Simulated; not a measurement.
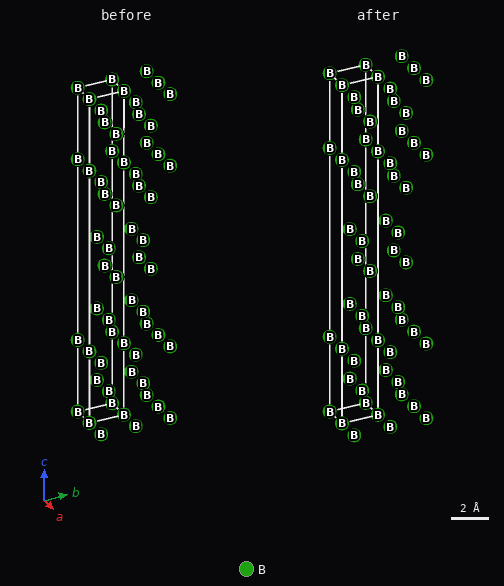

Left: a symmetric starting cell of B (made from another compound by putting B in place of Tl). Right: the same structure after one change, at the same scale. The picture is a ball-and-stick view of the conventional cell (3 times the calculation's cell), repeated 2 × 2 × 1 with one cell outlined, seen slightly off an axis. Lengths and directions refer to the drawn axes.

Method: DFT PBE, scalar-relativistic, plane waves, PAW. Settings: plane-wave cutoff 420 eV; k-point mesh 18 × 18 × 18; occupations gaussian; smearing width 0.1 eV; no spin polarisation.

> What was changed?

All lengths are scaled by +4.4 % (volume +13.9 %), the atoms keeping their fractional coordinates. No relaxation follows. The starting cell wasn't computed here and needn't be at equilibrium, so the pressure needn't be due to the change alone.

> How do the computed properties respond?

The pressure is −29.1 GPa (not all of it need come from the change, since the unchanged cell can be under pressure at this level too). The principal stresses (compression positive) are −32.8 GPa along c and −27.3 GPa across it. The largest forces, 0.16 eV/Å, act on 2 B atoms of the calculation's cell. The space group stays R-3m (No. 166).

Cost: the PBE single point behind this (3 atoms in its input) took 20 s of wall time on one thread (processor not recorded). The command was `dft run input.yaml --threads 1 --pin off --max-ram 1331MiB --backend cpu --events-out ev --progress --plain --runs-dir out`. The program was a development build.
